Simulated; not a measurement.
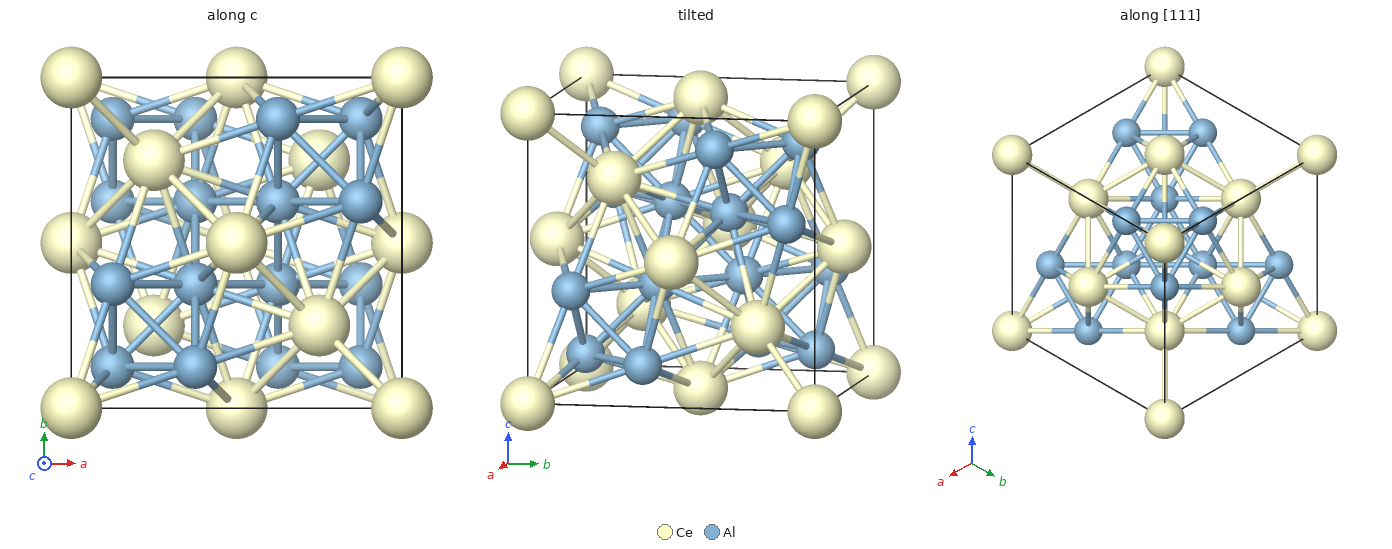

Ball-and-stick drawing of the structure, looking along the c axis, slightly off an axis and along [111]. The conventional unit cell is drawn as a box.

Lattice: a = 8.050 Å, b = 8.050 Å, c = 8.050 Å, α = 90.00°, β = 90.00°, γ = 90.00°.

Treated as bonds: Al–Al up to 2.95 Å, Al–Ce up to 3.74 Å, Ce–Ce up to 3.82 Å (cut-off distances).

Q: Work out the formula from the picture.

A: CeAl$_{2}$. The cell holds 8 Ce, 16 Al, counting shared atoms by their share.

Q: Give the crystal system and centring.

A: Face-centred cubic.

Q: Which space group does it belong to?

A: Fd-3m (No. 227), with Ce on 8a and Al on 16d.

Q: Structure type?

A: Cubic Laves phase (C15, MgCu₂ type).

Q: Describe the environment of the Al atoms.

A: Six Ce and six Al (about 3.3 Å to Ce, 2.8 Å to Al).

Q: Does the bonding give isolated units, chains, sheets or a framework?

A: The bonds build a three-dimensional framework.

Starting structure: a structure as deposited in the Crystallography Open Database. Earlier steps of the study may have refined or changed the cell and positions. It went into a calculation with the program.

The run behind this (6 atoms in its input) took 56 s of wall time on 2 threads (processor not recorded). The program was a development build.
